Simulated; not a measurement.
# KCu4As2: one candidate structure

Aim: relax KCu4As2 from this start, structure listed in a database for this formula (R-3m, No. 166), and see where it ends.

Method: DFT PBE, scalar-relativistic, plane waves, PAW.

## Step 1: The system as given

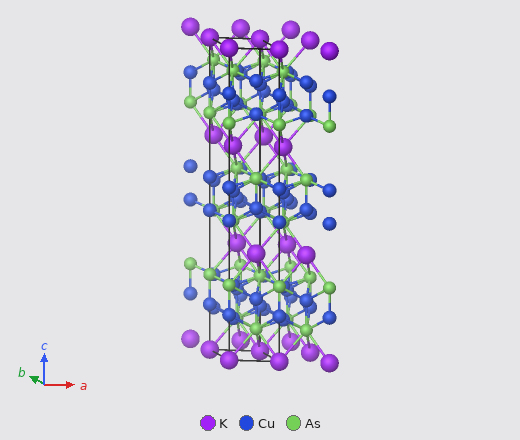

Start, viewed slightly off an axis; potassium purple, copper blue, arsenic green. 2×2×1 cells are drawn. Atoms on the faces are drawn again on the opposite ones. The cell drawn here is the conventional one.

Coordinates:

```
K Cu As
1.0
     2.04343    1.17978    8.62225
    -2.04343    1.17978    8.62225
     0.00000   -2.35955    8.62225
K Cu As
1 4 2
Direct
  0.00000 0.00000 0.00000
  0.85468 0.85468 0.85468
  0.14532 0.14532 0.14532
  0.55340 0.55340 0.55340
  0.44660 0.44660 0.44660
  0.75919 0.75919 0.75919
  0.24081 0.24081 0.24081
```

## Step 2: Quick check of gap, pressure and forces

input.yaml

```yaml
crystal:
  lattice:
    - [2.0434343471, 1.1797773704, 8.6222520101]
    - [-2.0434343471, 1.1797773704, 8.6222520101]
    - [0.0, -2.3595547408, 8.6222520101]
  atoms:
    - { symbol: K, position: [0.0, 0.0, 0.0] }
    - { symbol: Cu, position: [0.8546787, 0.8546787, 0.8546787] }
    - { symbol: Cu, position: [0.1453213, 0.1453213, 0.1453213] }
    - { symbol: Cu, position: [0.55339698, 0.55339698, 0.55339698] }
    - { symbol: Cu, position: [0.44660302, 0.44660302, 0.44660302] }
    - { symbol: As, position: [0.75918983, 0.75918983, 0.75918983] }
    - { symbol: As, position: [0.24081017, 0.24081017, 0.24081017] }
basis:
  ecutwfc: 420
kpoints:
  mp_grid: { grid: [6, 6, 6] }
hamiltonian:
  xc: pbe
scf:
  occupations: { method: gaussian, width: 0.1 }
  lower_state_search: "off"
output:
  forces: true
  stress: true
  eigenvalues: true
```

On the command line:

```bash
$ dft run input.yaml --threads 1 --pin off --max-ram 2560MiB --backend cpu --events-out ev --progress --plain --runs-dir out
```

What it wrote (excerpt; [...] marks lines left out):

```text
[...]
SCF converged after 8 iterations
Free energy (F): -37751.971965 eV
[...]
E sigma→0 (E₀):  -37751.963855 eV
Entropy (-TS):   -0.016219 eV (-2.317 meV/atom)
Fermi energy:    11.406833 eV
[...]
--- Forces (eV/Å), atoms counted from 1 ---
  atom   1  K     -0.00000000     0.00000000     0.00000000
  atom   2  Cu     0.00000000     0.00000000    -0.01253096
  atom   3  Cu     0.00000000    -0.00000000     0.01253096
  atom   4  Cu     0.00000000     0.00000000     0.04130224
  atom   5  Cu     0.00000000    -0.00000000    -0.04130224
  atom   6  As     0.00000000    -0.00000000    -0.26140945
  atom   7  As     0.00000000     0.00000000     0.26140945
[...]
--- Stress (GPa, compression-positive) ---
        3.334305       0.000000       0.000000
        0.000000       3.334305      -0.000000
        0.000000      -0.000000       2.391241
  P = ⅓ Tr σ = 3.0200 GPa (30.200 kbar)
--- Band table (eV; the first three rows and the last of 32) ---
[...]
```

It took 18 s on 1 thread of Arm Neoverse V1, shared host; peak memory 0.52 GiB.

Read-out: pressure 3.0 GPa, largest force 0.26 eV/Å, gap on this mesh none (metal). The gap decides the next run's mesh: 12×12×12 points.

## Step 3: Full relaxation

input.yaml, as its differences from that of step 2:

```diff
@@ -16,3 +16,3 @@
 kpoints:
-  mp_grid: { grid: [6, 6, 6] }
+  mp_grid: { grid: [12, 12, 12] }
 hamiltonian:
@@ -21,3 +21,2 @@
   occupations: { method: gaussian, width: 0.1 }
-  lower_state_search: "off"
 output:
@@ -26 +25,10 @@
   eigenvalues: true
+  write_density: true
+  write_potential: true
+  elf: true
+  volumetric_format: npy
+relax:
+  adjacent_minimum: "off"
+  f_tol: 0.01
+  max_steps: 80
+  cell: { stress_tol: 0.05 }
```

On the command line:

```bash
$ dft run input.yaml --threads 1 --pin off --max-ram 2560MiB --backend cpu --events-out ev --progress --plain --runs-dir out
```

What it wrote:

```text
Warning: RAYON_NUM_THREADS=1 ignored (pool sized by the plan → 1); use --threads N
basis.fft_grid_basis auto: the FFT boxes are laid along the combinations [[1, -1, 0], [0, 1, 0], [0, -1, 1]] of the cell's own vectors, 4.087, 8.939 and 4.087 Å long. The dense box has 30×60×30 points. Along the cell's own vectors, as sized, it would have 60×60×60, 4.00 times as many. Of the 12 symmetry operations that the crystal satisfies within crystal.symmetry.tolerance (time reversal apart; of a slab, those that keep its plane) the dense box along the cell's own vectors carries 12, and the one as laid loses 8 of those. basis.fft_grid_basis: typed keeps the cell's own vectors: state it where this run's energies or levels are differenced outside the engine with another run's, or held beside a run that keeps those vectors. Those combinations have planes normal to reciprocal vector 3, as the cell's own vectors have. Each planar average written beside output.write_density, output.write_potential has a row for each plane of the box: 30. The volumetric files lie along those combinations, not along the cell's own vectors: a cube or XSF file states them, and fields.json those of NumPy files.
Engine: dft, aarch64-unknown-linux-gnu
Pseudopotentials: kind: paw
Pseudopotential: K, paw, valence charge 9, recommended cutoff 420 eV (normal), K.paw
Pseudopotential: Cu, paw, valence charge 19, recommended cutoff 420 eV (normal), Cu.paw
Pseudopotential: As, paw, valence charge 15, recommended cutoff 420 eV (normal), As.paw
Functional definition: PBE
  parameter kappa = 0.804
  parameter beta = 0.06672455060314922
  exchange = pbe_x(kappa = kappa, mu = beta*pi^2/3)
  correlation = pbe_c(beta = beta)
Crystal: 7 atoms, lattice volume = 124.719 Å³
Basis set: ecut = 420 eV, 2441 PW (Γ), FFT grids on a1−a2, a2, −a2+a3, exchange–correlation on 60×120×60 points (8 copies of the dense FFT grid, shifted against one another)
Bands: 69, of which v1, the nominal top of the filled ones, is band 58 counted from 1 (57 counted from 0)
Symmetry: 12 space group operations
Space group: R-3m (ITA 166), of the structure as read, at distance tolerance 5.0e-5 Å
k-points: 189 of 1728
Non-local potential: K, projectors of the file, l = 0: 3, l = 1: 2, l = 2: 2
Non-local potential: Cu, projectors of the file, l = 0: 3, l = 1: 2, l = 2: 3, l = 3: 1
Non-local potential: As, projectors of the file, l = 0: 2, l = 1: 2, l = 2: 3, l = 3: 1
PAW form: soft (Blöchl's): semilocal exchange-correlation on the pseudo side does not see the compensation charge
PAW one-centre angular grid: K, 110 points (default); XC on 64 Gauss nodes
PAW one-centre angular grid: Cu, 590 points (default); XC on 64 Gauss nodes
PAW one-centre angular grid: As, 590 points (default); XC on 64 Gauss nodes
Initial density: superposition of atomic densities (neutral atoms: chi_scale 0, normalization atom), corrected by the library's trained network
Initial wavefunctions: pseudopotential atomic-orbital guess
Functional: x = pbe(κ = 0.804, μ = 0.2195149727645171), c = pbe(β = 0.06672455060314922)
SCF iter   1: F=—  HF=-37751.954836 eV  |F-HF|=—  |Δ(HF+E_count)|=         —  Δρ=4.30e-3  dr2=2.71e-2  ethr=1.77e-3  ⟨swp⟩=5.9  Hψ=45616  notcnv=0  defer=61
preconditioner: auto → LDOS  [metal: Δε(μ)=0.005 eV  Ē_g=9.399 eV  σ=0.100 eV  W_gap=0.03  n_scr=42 (ndim 8)  ℏωp=26.0 eV  f_vac=0.131  D(μ)=1.97/eV (n_scr^D=4)  β→1.0]
SCF iter   2: F=—  HF=-37751.952084 eV  |F-HF|=—  |Δ(HF+E_count)|=   2.75e-3  Δρ=2.49e-3  dr2=6.66e-3  ethr=2.35e-5  ⟨swp⟩=2.0  Hψ=20283  notcnv=0  defer=130
SCF iter   3: F=—  HF=-37751.951663 eV  |F-HF|=—  |Δ(HF+E_count)|=   4.21e-4  Δρ=2.55e-3  dr2=4.81e-3  ethr=5.79e-6  ⟨swp⟩=2.0  Hψ=22474  notcnv=0  defer=130
SCF iter   4: F=—  HF=-37751.950644 eV  |F-HF|=—  |Δ(HF+E_count)|=   1.02e-3  Δρ=7.66e-4  dr2=9.16e-4  ethr=4.18e-6  ⟨swp⟩=2.0  Hψ=16109  notcnv=0  defer=130
SCF iter   5: F=—  HF=-37751.950505 eV  |F-HF|=—  |Δ(HF+E_count)|=   1.39e-4  Δρ=2.64e-4  dr2=6.46e-5  ethr=7.97e-7  ⟨swp⟩=2.1  Hψ=13890  notcnv=0  defer=130
SCF iter   6: F=—  HF=-37751.950480 eV  |F-HF|=—  |Δ(HF+E_count)|=   2.46e-5  Δρ=5.12e-5  dr2=2.86e-6  ethr=5.62e-8  ⟨swp⟩=2.0  Hψ=16475  notcnv=0  defer=130
SCF iter   7: F=—  HF=-37751.950480 eV  |F-HF|=—  |Δ(HF+E_count)|=   1.85e-7  Δρ=1.70e-5  dr2=2.40e-7  ethr=2.49e-9  ⟨swp⟩=2.0  Hψ=16467  notcnv=0  defer=130
SCF iter   8: F=-37751.950480 eV  HF=-37751.950480 eV  |F-HF|=1.46e-10  |Δ(HF+E_count)|=   2.58e-8  Δρ=2.45e-6  dr2=3.82e-9  ethr=8.70e-11  ⟨swp⟩=12.5  Hψ=91703  notcnv=0
SCF 1 converged in 8 iterations: F = -37751.950480 eV  dr2 = 3.82e-9
relax step   1: F+E_penalty+E_count = -37751.95048021 eV  Δ(F+E_penalty+E_count) = +0.000e0 eV  max|allowed force component| = 2.647e-1 eV/Å  Δτ_max = 0.0000 Å  P = +2.955 GPa  Ω = 124.719 Å³  (8 SCF iters, dr2 threshold 1.00e-7 eV, accepted)
[... 14 lines left out ...]
relax step   2: F+E_penalty+E_count = -37751.98435159 eV  Δ(F+E_penalty+E_count) = -3.387e-2 eV  max|allowed force component| = 8.698e-2 eV/Å  Δτ_max = 0.0035 Å  P = +1.111 GPa  Ω = 127.408 Å³  energy of the carried Pulay correction = -1.000e-3 eV  (7 SCF iters, dr2 threshold 7.00e-7 eV, accepted)
[... 13 lines left out ...]
relax step   3: F+E_penalty+E_count = -37751.99014943 eV  Δ(F+E_penalty+E_count) = -5.798e-3 eV  max|allowed force component| = 1.626e-2 eV/Å  Δτ_max = 0.0032 Å  P = +0.070 GPa  Ω = 129.213 Å³  energy of the carried Pulay correction = -1.660e-3 eV  (7 SCF iters, dr2 threshold 7.00e-7 eV, accepted)
[... 11 lines left out ...]
relax step   4: F+E_penalty+E_count = -37751.99017802 eV  Δ(F+E_penalty+E_count) = -2.858e-5 eV  max|allowed force component| = 1.190e-2 eV/Å  Δτ_max = 0.0018 Å  P = -0.005 GPa  Ω = 129.356 Å³  energy of the carried Pulay correction = -1.712e-3 eV  (6 SCF iters, dr2 threshold 1.69e-8 eV, accepted)
[... 10 lines left out ...]
relax step   5: F+E_penalty+E_count = -37751.99020166 eV  Δ(F+E_penalty+E_count) = -2.364e-5 eV  max|allowed force component| = 4.882e-3 eV/Å  Δτ_max = 0.0022 Å  P = -0.020 GPa  Ω = 129.391 Å³  energy of the carried Pulay correction = -1.724e-3 eV  (6 SCF iters, dr2 threshold 8.85e-9 eV, accepted)
[... 13 lines left out ...]
relax step   6: F+E_penalty+E_count = -37751.99174679 eV  Δ(F+E_penalty+E_count) = -1.545e-3 eV  max|allowed force component| = 4.992e-3 eV/Å  Δτ_max = 0.0000 Å  P = -0.031 GPa  Ω = 129.391 Å³  stress off target by 3.67e-2 GPa  SCF on the basis re-selected at this cell (its energy is not comparable with the rows above)  (8 SCF iters)
basis re-selected at this cell: Δ(F+E_penalty+E_count) = -1.545e-3 eV, ΔP = -0.011 GPa vs the last step (what re-selecting the basis moved, of the pressure what is left beyond the Pulay correction that the steps carried, after the strain that the cell walked since its last selection, with what the two solves' SCF thresholds leave and, on support functions, any second-order correction that the steps lacked; it is no measure of the basis error at this ecutwfc). The dense FFT grid was sized anew with the basis: this SCF ran on 30×64×30 points, the steps before it on 30×60×30, so part of this shift can come from that change (see relax.cell in the input reference). This SCF's stress stands 3.67e-2 GPa from its target on what of the cell is left free (relax.cell.stress_tol is 5.00e-2 GPa) and its largest allowed force component is 4.99e-3 eV/Å (relax.f_tol is 1.00e-2 eV/Å): within both
SCF converged after 8 iterations
Free energy (F): -37751.991747 eV
Harris-Foulkes:  -37751.991747 eV  (|F-HF|=0.00e0)
Internal energy: -37751.980928 eV  (E = F + TS)
E sigma→0 (E₀):  -37751.986338 eV
Entropy (-TS):   -0.010818 eV (-1.545 meV/atom)
Fermi energy:    10.826801 eV
--- Per-component energies (eV) ---
  E_band       = -2388.638120
  E_kinetic    = 1659.925957
  E_local      = -34533.890799  (includes V_loc(G=0)·N_el)
  E_nonlocal   = 245.351629
  E_hartree    = 16209.608176
  E_xc         = -650.207979
  E_vxc        = -783.633291  (∫ρ·V_xc dr)
  E_paw        = -11116.552131  (= ΣΔE_a)
  E_vpaw       = -1395.608178  (= ΣTr[D̂ρ^β])
  E_aug_tail   = 0.001114  (compensation charges beyond the density's cutoff)
  E_ewald      = -9566.216896
  E_smearing   = -0.010818  (= −TS)
  E_closure    = 0.000000  (closes the sum)
  Σ components = -37751.991747   (vs F -37751.991747, Δ=0.00e0)
--- Forces (eV/Å), atoms counted from 1 ---
  atom   1  K     -0.00000000    -0.00000000    -0.00000000
  atom   2  Cu     0.00000000     0.00000000    -0.00499227
  atom   3  Cu    -0.00000000    -0.00000000     0.00499227
  atom   4  Cu     0.00000000     0.00000000     0.00199487
  atom   5  Cu     0.00000000    -0.00000000    -0.00199487
  atom   6  As     0.00000000     0.00000000     0.00369161
  atom   7  As    -0.00000000    -0.00000000    -0.00369161
  max |Σ_I F_I| component: 4.34e-19 eV/Å
--- Stress (GPa, compression-positive) ---
       -0.028444      -0.000000      -0.000000
       -0.000000      -0.028444      -0.000000
       -0.000000      -0.000000      -0.036707
  P = ⅓ Tr σ = -0.0312 GPa (-0.312 kbar)
--- Band table (eV; the first three rows and the last of 189) ---
  k-point 0: bands = ["-101.8638", "-101.8632", "-101.6791", "-101.6746", "-59.2977", "-59.2977", "-59.2969", "-59.2969", "-59.1388", "-59.1303", "-59.0715", "-59.0715", "-59.0629", "-59.0565", "-59.0494", "-59.0494", "-24.6646", "-24.6646", "-24.6646", "-24.6646", "-24.6406", "-24.6406", "-24.6406", "-24.6406", "-24.6392", "-24.6392", "-19.9636", "-3.5285", "-3.4170", "-3.4170", "-1.3916", "-0.6288", "5.0599", "6.3191", "6.3191", "6.5583", "6.5583", "6.8652", "7.1592", "7.1592", "7.3952", "7.3952", "7.4154", "8.1403", "8.1403", "8.2084", "8.3854", "8.4083", "8.4083", "8.6543", "8.6543", "8.7459", "8.7459", "10.4123", "11.3874", "11.6318", "11.6318", "11.8089", "11.8089", "12.3682", "13.0825", "14.8977", "14.8977", "15.3160", "15.3160", "16.0151", "16.7450", "16.7450", "17.0284"]
[... 3 lines left out ...]
--- Relaxed structure (5 steps of the walk, 5 accepted, 1 SCFs on fresh bases) ---
  F+E_penalty+E_count = -37751.99174679 eV   max|allowed force component| = 4.992e-3 eV/Å   (the final SCF, on the basis selected at the relaxed cell)
  cell:  # Å, volume = 129.3907 Å³
    - [2.0671156247154525, 1.1934497623755491, 8.741436182255262]
    - [-2.0671156247154525, 1.1934497623755491, 8.741436182255262]
    - [-8.618016086540475e-34, -2.3868995247510965, 8.741436182255262]
  atoms:
    - { symbol: K, position: [7.784193417882087e-21, 7.784193417882028e-21, 7.78419341788206e-21] }
    - { symbol: Cu, position: [0.8543461732307794, 0.8543461732307794, 0.8543461732307793] }
    - { symbol: Cu, position: [0.14565382676922073, 0.14565382676922073, 0.14565382676922073] }
    - { symbol: Cu, position: [0.5535898154787924, 0.5535898154787924, 0.5535898154787923] }
    - { symbol: Cu, position: [0.4464101845212078, 0.4464101845212078, 0.44641018452120773] }
    - { symbol: As, position: [0.7591149100361427, 0.7591149100361427, 0.7591149100361427] }
    - { symbol: As, position: [0.24088508996385746, 0.24088508996385746, 0.24088508996385752] }
```

It took 13 min on 1 thread of Arm Neoverse V1, shared host; peak memory 1.3 GiB.

Relaxation path:

| step | E - E(step 1) (eV/cell) | largest force component (eV/Å) | pressure (GPa) | volume (Å³) |
| --- | --- | --- | --- | --- |
| 1 | 0.0000 | 0.2647 | 2.96 | 124.72 |
| 2 | -0.0339 | 0.0870 | 1.11 | 127.41 |
| 3 | -0.0397 | 0.0163 | 0.07 | 129.21 |
| 4 | -0.0397 | 0.0119 | 0.00 | 129.36 |
| 5 | -0.0397 | 0.0049 | -0.02 | 129.39 |
| 6 | -0.0413 | 0.0050 | -0.03 | 129.39 |

Step 1 is the start. Step 6 repeats the geometry before it on a plane-wave basis chosen anew for that cell, so its energy need not be comparable with the rows above.

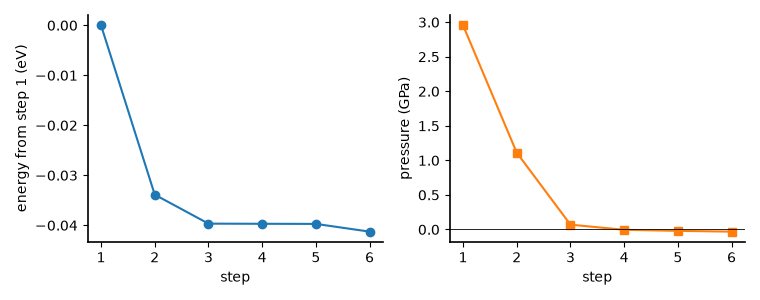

Energy and pressure along the relaxation.

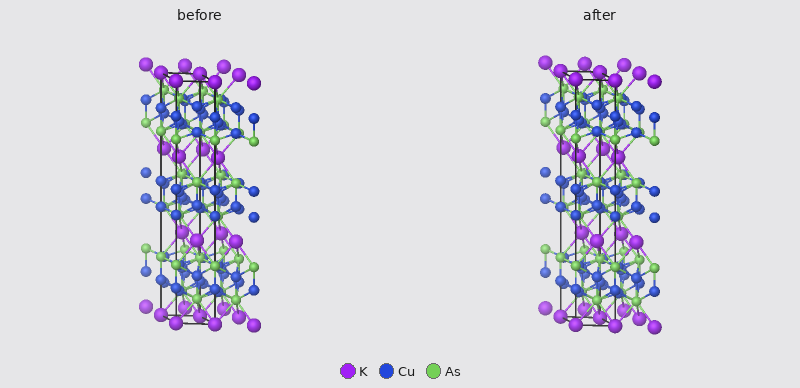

Before and after, at one scale.

Lengths and angles in the start's conventional setting:

|  | before | after | change |
| --- | --- | --- | --- |
| a (Å) | 4.087 | 4.134 | +1.2 % |
| b (Å) | 4.087 | 4.134 | +1.2 % |
| c (Å) | 25.867 | 26.224 | +1.4 % |
| volume (Å³/atom) | 17.82 | 18.48 | +3.7 % |
| shortest distance (Å) | 2.420 | 2.447 | +1.1 % |
| space group (0.01 Å) | R-3m | R-3m | same |

Forces and stress were held to the start's 12 operations: a distortion of lower symmetry was not tested.

The maps below are laid out on this run's own conventional cell (a, b, c = 4.134, 4.134, 26.224 Å).

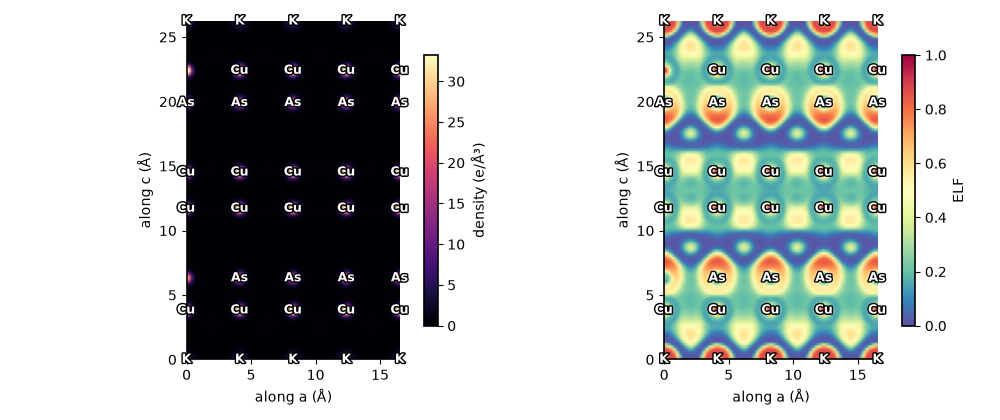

Density (left) and ELF (right) in a lattice plane of the grid's cell (edges 4.13 and 26.22 Å, at 0.000 of the third edge), which holds K and Cu and As. Only atoms in the plane are labelled; the density scale stops at 33.22 e/Å³. Both are smooth fields of the valence electrons: close to the nuclei they are not physical.

The highest ELF values outside the cores: 0.84 beside As, off the lines to its neighbours, 1.3 Å from As; 0.57 in the shell around As, 0.9 Å from As.

## Step 4: Changed: ecutwfc 44.1 Ry, basis.precision f64, eigensolver.kind davidson

input.yaml

```yaml
crystal:
  lattice:
    - [2.0671156247, 1.1934497624, 8.7414361823]
    - [-2.0671156247, 1.1934497624, 8.7414361823]
    - [0.0, -2.3868995248, 8.7414361823]
  atoms:
    - { symbol: K, position: [0.0, 0.0, 0.0] }
    - { symbol: Cu, position: [0.8543461732, 0.8543461732, 0.8543461732] }
    - { symbol: Cu, position: [0.1456538268, 0.1456538268, 0.1456538268] }
    - { symbol: Cu, position: [0.5535898155, 0.5535898155, 0.5535898155] }
    - { symbol: Cu, position: [0.4464101845, 0.4464101845, 0.4464101845] }
    - { symbol: As, position: [0.75911491, 0.75911491, 0.75911491] }
    - { symbol: As, position: [0.24088509, 0.24088509, 0.24088509] }
basis:
  ecutwfc: "44.1 Ry"
  precision: f64
kpoints:
  mp_grid: { grid: [12, 12, 12] }
hamiltonian:
  xc: pbe
scf:
  occupations: { method: gaussian, width: 0.1 }
  eigensolver: { kind: davidson }
output:
  forces: true
  eigenvalues: true
  stress: true
```

On the command line:

```bash
$ dft run input.yaml --threads 1 --pin off --max-ram 2560MiB --backend cpu --events-out ev --progress --plain --runs-dir out
```

What it wrote (excerpt; [...] marks lines left out):

```text
Warning: RAYON_NUM_THREADS=1 ignored (pool sized by the plan → 1); use --threads N
[...]
[... 5 set-up lines as earlier in the session ...]
[...]
Crystal: 7 atoms, lattice volume = 129.391 Å³
Basis set: ecut = 600.0110667240353 eV, 4313 PW (Γ), FFT grids on a1−a3, a2−a3, a3, exchange–correlation on 72×72×150 points (8 copies of the dense FFT grid, shifted against one another)
Bands: 69, of which v1, the nominal top of the filled ones, is band 58 counted from 1 (57 counted from 0)
[... 1 set-up line as earlier in the session ...]
Space group: R-3m (ITA 166), of the structure as read, at distance tolerance 5.1e-5 Å
k-points: 189 of 1728
[...]
SCF converged after 8 iterations
Free energy (F): -37752.007223 eV
[...]
E sigma→0 (E₀):  -37752.001817 eV
Entropy (-TS):   -0.010813 eV (-1.545 meV/atom)
Fermi energy:    10.824985 eV
[...]
--- Forces (eV/Å), atoms counted from 1 ---
  atom   1  K     -0.00000000     0.00000000    -0.00000000
  atom   2  Cu     0.00000000     0.00000000    -0.00473951
  atom   3  Cu    -0.00000000    -0.00000000     0.00473951
  atom   4  Cu     0.00000000     0.00000000     0.00047009
  atom   5  Cu    -0.00000000    -0.00000000    -0.00047009
  atom   6  As     0.00000000     0.00000000     0.00513449
  atom   7  As    -0.00000000    -0.00000000    -0.00513449
[...]
--- Stress (GPa, compression-positive) ---
       -0.045407      -0.000000      -0.000000
       -0.000000      -0.045407      -0.000000
       -0.000000      -0.000000      -0.048600
  P = ⅓ Tr σ = -0.0465 GPa (-0.465 kbar)
--- Band table (eV; the first three rows and the last of 189) ---
[...]
```

Wall time 5.5 min (1 thread of Arm Neoverse V1, shared host); peak memory 1.5 GiB.

```
    run     ending  energy change  pressure (GPa)  gap (eV)  force (eV/Å)  cycles     time
 step 3  converged              0             0.0      0.00          0.00       -   13 min
variant  converged  -2.2 meV/atom             0.0      0.00          0.01       8  5.5 min
```

Changing the cutoff, arithmetic precision and solver moves the energy by -2.2 meV/atom. More plane waves (600.011 against 420 eV) lower the energy, so the reference carries about that much basis error.

## Step 5: Results

Formation energies count from the elements, computed with the same settings in runs not shown here.

| quantity | value |
| --- | --- |
| cell (conventional) | a = 4.134 Å, b = 4.134 Å, c = 26.224 Å, α = 90.00°, β = 90.00°, γ = 120.00° |
| space group | R-3m (No. 166) |
| volume | 18.48 Å³/atom |
| gap on the mesh | none (metal) |
| formation energy from the elements | -0.176 eV/atom |

The space group stayed R-3m, and from the first guess the volume went from 17.82 to 18.48 Å³/atom. With -0.18 eV/atom it lies under the elements, which doesn't yet make it stable against other compounds of them.
